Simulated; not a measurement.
## Two runs on ZrB

System: ZrB (I4mm, 2 atoms in the cell).
Method of the first run: DFT PBEsol, scalar-relativistic, plane waves, PAW, no spin polarisation.

The structure derives from an entry of the Crystallography Open Database. Text and figures count atoms from 1; the logs count them from 0 in places.

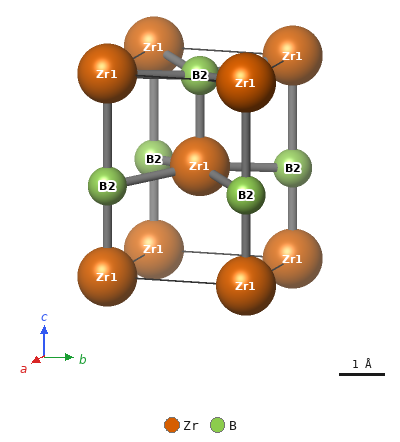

The structure as given in the input (ball-and-stick view of the cell 2 times as large as that of the calculation, set on its symmetry axes, seen slightly off an axis; atoms are numbered from 1 in the order of the input). An atom can appear more than once, as a periodic image.

### The input, the first run
```yaml
crystal:
  lattice:
    - [0.0, 2.325, 2.325]
    - [2.325, 0.0, 2.325]
    - [2.325, 2.325, 0.0]
  atoms:
    - { symbol: Zr, position: [0.0, 0.0, 0.0] }
    - { symbol: B, position: [0.5537634409, 0.5537634409, 0.4462365591] }
basis:
  ecutwfc: 420
kpoints:
  mp_grid: { grid: [18, 18, 18] }
hamiltonian:
  xc: pbesol
scf:
  occupations: { method: gaussian, width: 0.15 }
output:
  forces: true
  stress: true
  eigenvalues: true
```

Launched with:
```bash
dft run input.yaml --threads 1 --pin off --max-ram 2560MiB --backend cpu --events-out ev --progress --plain --runs-dir out
```

Hardware: 1 thread of Arm Neoverse V2, 24 GiB of memory available, shared host.

### Output, shortened to warnings, some set-up lines, iterations and results (the first run)
```
Basis set: ecut = 420 eV, 531 PW (Γ), exchange–correlation on 48×48×48 points (8 copies of the dense FFT grid, shifted against one another)
Symmetry: 8 space group operations
k-points: 480 of 5832 (time reversal used)
Initial density: superposition of atomic densities (neutral atoms: chi_scale 0, normalization atom), corrected by the library's trained network
[...]
SCF iter   1: F=—  HF=-4281.466090 eV  |F-HF|=—  |Δ(HF+E_count)|=         —  Δρ=6.85e-3  dr2=1.32e-2  ethr=1.77e-3  ⟨swp⟩=5.0  Hψ=28987  notcnv=0
SCF iter   2: F=—  HF=-4281.462769 eV  |F-HF|=—  |Δ(HF+E_count)|=   3.32e-3  Δρ=3.64e-3  dr2=3.49e-3  ethr=8.79e-5  ⟨swp⟩=1.0  Hψ=9600  notcnv=0
SCF iter   3: F=—  HF=-4281.461686 eV  |F-HF|=—  |Δ(HF+E_count)|=   1.08e-3  Δρ=6.95e-4  dr2=1.75e-4  ethr=2.33e-5  ⟨swp⟩=2.2  Hψ=7262  notcnv=0
SCF iter   4: F=—  HF=-4281.461636 eV  |F-HF|=—  |Δ(HF+E_count)|=   5.10e-5  Δρ=1.33e-4  dr2=3.74e-6  ethr=1.16e-6  ⟨swp⟩=2.1  Hψ=7427  notcnv=0
SCF iter   5: F=—  HF=-4281.461635 eV  |F-HF|=—  |Δ(HF+E_count)|=   7.47e-7  Δρ=3.66e-5  dr2=3.82e-7  ethr=2.50e-8  ⟨swp⟩=2.4  Hψ=8962  notcnv=0
SCF iter   6: F=-4281.461635 eV  HF=-4281.461635 eV  |F-HF|=8.12e-9  |Δ(HF+E_count)|=   1.50e-7  Δρ=8.14e-6  dr2=1.20e-8  ethr=6.67e-10  ⟨swp⟩=5.6  Hψ=26176  notcnv=0
SCF 1 converged in 6 iterations: F = -4281.461635 eV  dr2 = 1.20e-8
SCF converged after 6 iterations
Free energy (F): -4281.461635 eV
Harris-Foulkes:  -4281.461635 eV  (|F-HF|=8.12e-9)
Internal energy: -4281.450038 eV  (E = F + TS)
E sigma→0 (E₀):  -4281.455837 eV
Entropy (-TS):   -0.011596 eV (-5.798 meV/atom)
Fermi energy:    14.505351 eV
--- Per-component energies (eV) ---
  E_band       = -43.205008
  E_kinetic    = 389.212723
  E_local      = -568.421619  (includes V_loc(G=0)·N_el)
  E_nonlocal   = 94.704853
  E_hartree    = 179.359618
  E_xc         = -195.662232
  E_vxc        = -232.674259  (∫ρ·V_xc dr)
  E_paw        = -2975.996809  (= ΣΔE_a)
  E_vpaw       = -84.746082  (= ΣTr[D̂ρ^β])
  E_aug_tail   = 0.000018  (compensation charges beyond the density's cutoff)
  E_ewald      = -1204.827023
  E_core_change = 0.180431  (= ΣΔE_core)
  E_smearing   = -0.011596  (= −TS)
  E_closure    = 0.000000  (closes the sum)
  Σ components = -4281.461635   (vs F -4281.461635, Δ=0.00e0)
--- Forces (eV/Å), atoms counted from 1 ---
  atom   1  Zr     0.00000000     0.00000000     3.10822712
  atom   2  B      0.00000000    -0.00000000    -3.10825086
  max |Σ_I F_I| component: 2.37e-5 eV/Å
--- Stress (GPa, compression-positive) ---
       27.361309       0.000000       0.000000
        0.000000      27.361309       0.000000
        0.000000       0.000000      44.629053
  P = ⅓ Tr σ = 33.1172 GPa (331.172 kbar)
```

For the second run the input was changed thus:
```diff
-    - { symbol: B, position: [0.5537634409, 0.5537634409, 0.4462365591] }
+    - { symbol: B, position: [0.4865591398, 0.4865591398, 0.5134408602] }
+  write_density: true
+  write_potential: true
+  elf: true
+  volumetric_format: npy
```

Predict how the results change.

With the same functional and potentials, the second run lies 167.4 meV per atom lower. The pressure goes from 33.12 to 29.63 GPa. The largest force goes from 3.108 to 0.644 eV/Å. The number of SCF iterations is the same. On the same kind of shared host the second run took about 1.5 times as long.

### Output, shortened to warnings, some set-up lines, iterations and results (the second run)
```
Basis set: ecut = 420 eV, 531 PW (Γ), exchange–correlation on 48×48×48 points (8 copies of the dense FFT grid, shifted against one another)
Symmetry: 8 space group operations
k-points: 480 of 5832 (time reversal used)
Initial density: superposition of atomic densities (neutral atoms: chi_scale 0, normalization atom), corrected by the library's trained network
[...]
SCF iter   1: F=—  HF=-4281.800413 eV  |F-HF|=—  |Δ(HF+E_count)|=         —  Δρ=6.23e-3  dr2=1.13e-2  ethr=1.77e-3  ⟨swp⟩=5.0  Hψ=28888  notcnv=0
SCF iter   2: F=—  HF=-4281.797510 eV  |F-HF|=—  |Δ(HF+E_count)|=   2.90e-3  Δρ=3.39e-3  dr2=3.17e-3  ethr=7.56e-5  ⟨swp⟩=1.0  Hψ=9600  notcnv=0
SCF iter   3: F=—  HF=-4281.796496 eV  |F-HF|=—  |Δ(HF+E_count)|=   1.01e-3  Δρ=6.89e-4  dr2=1.78e-4  ethr=2.12e-5  ⟨swp⟩=2.3  Hψ=7649  notcnv=0
SCF iter   4: F=—  HF=-4281.796445 eV  |F-HF|=—  |Δ(HF+E_count)|=   5.11e-5  Δρ=1.47e-4  dr2=5.41e-6  ethr=1.19e-6  ⟨swp⟩=2.1  Hψ=7391  notcnv=0
SCF iter   5: F=—  HF=-4281.796443 eV  |F-HF|=—  |Δ(HF+E_count)|=   2.65e-6  Δρ=2.59e-5  dr2=9.98e-8  ethr=3.61e-8  ⟨swp⟩=2.4  Hψ=8288  notcnv=0
SCF iter   6: F=-4281.796443 eV  HF=-4281.796443 eV  |F-HF|=4.66e-9  |Δ(HF+E_count)|=   2.29e-8  Δρ=5.37e-6  dr2=6.56e-9  ethr=6.65e-10  ⟨swp⟩=6.5  Hψ=31824  notcnv=0
SCF 1 converged in 6 iterations: F = -4281.796443 eV  dr2 = 6.56e-9
SCF converged after 6 iterations
Free energy (F): -4281.796443 eV
Harris-Foulkes:  -4281.796443 eV  (|F-HF|=4.66e-9)
Internal energy: -4281.783923 eV  (E = F + TS)
E sigma→0 (E₀):  -4281.790183 eV
Entropy (-TS):   -0.012520 eV (-6.260 meV/atom)
Fermi energy:    14.445446 eV
--- Per-component energies (eV) ---
  E_band       = -42.873988
  E_kinetic    = 388.291457
  E_local      = -563.102917  (includes V_loc(G=0)·N_el)
  E_nonlocal   = 94.335191
  E_hartree    = 177.326001
  E_xc         = -195.480391
  E_vxc        = -232.436806  (∫ρ·V_xc dr)
  E_paw        = -2975.876301  (= ΣΔE_a)
  E_vpaw       = -84.612486  (= ΣTr[D̂ρ^β])
  E_aug_tail   = 0.000017  (compensation charges beyond the density's cutoff)
  E_ewald      = -1207.457411
  E_core_change = 0.180431  (= ΣΔE_core)
  E_smearing   = -0.012520  (= −TS)
  E_closure    = 0.000000  (closes the sum)
  Σ components = -4281.796443   (vs F -4281.796443, Δ=0.00e0)
--- Forces (eV/Å), atoms counted from 1 ---
  atom   1  Zr     0.00000000     0.00000000    -0.64439526
  atom   2  B      0.00000000     0.00000000     0.64443822
  max |Σ_I F_I| component: 4.30e-5 eV/Å
--- Stress (GPa, compression-positive) ---
       29.257681       0.000000       0.000000
        0.000000      29.257681       0.000000
        0.000000       0.000000      30.381400
  P = ⅓ Tr σ = 29.6323 GPa (296.323 kbar)
```

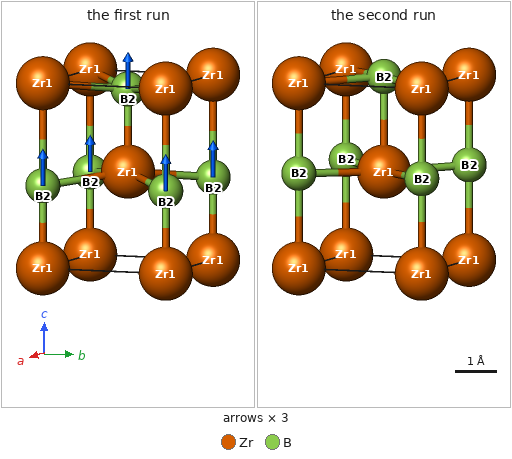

The two input geometries at one scale (ball-and-stick view of the cell 2 times as large as that of the calculation, set on its symmetry axes, seen slightly off an axis). The blue arrows on the first give the shifts of the atoms relative to the cell, magnified 3 times. B2 moves most: 0.31 Å. Zr stays in place. The cell stays as it was. Among the contacts that change: Zr1–B2 2.075 → 2.387 Å.

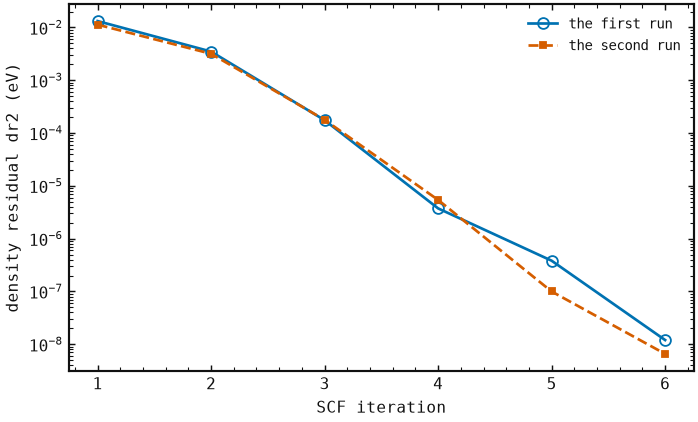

Convergence of the two runs: density residual dr2 against the SCF iteration. The first run takes 6 iterations in all, and the second run takes 6.

### The two runs side by side

| quantity | the first run | the second run |
| --- | --- | --- |
| outcome | converged | converged |
| free energy per atom (eV) | −2140.7308 | −2140.8982 |
| energy per atom, smearing taken to zero (eV) | −2140.7279 | −2140.8951 |
| gap on the mesh (eV) | 0.00 | 0.00 |
| pressure (GPa) | 33.12 | 29.63 |
| largest force (eV/Å) | 3.108 | 0.644 |
| SCF iterations | 6 | 6 |
| irreducible k-points | 480 | 480 |
| plane waves at Γ | 531 | 531 |
| wall time (shared host) | 12 s | 18 s |

For the first run: The cell is under a pressure of 33 GPa at this level, so it is not at its volume of zero pressure. For the second run: The cell is under a pressure of 30 GPa at this level, so it is not at its volume of zero pressure.
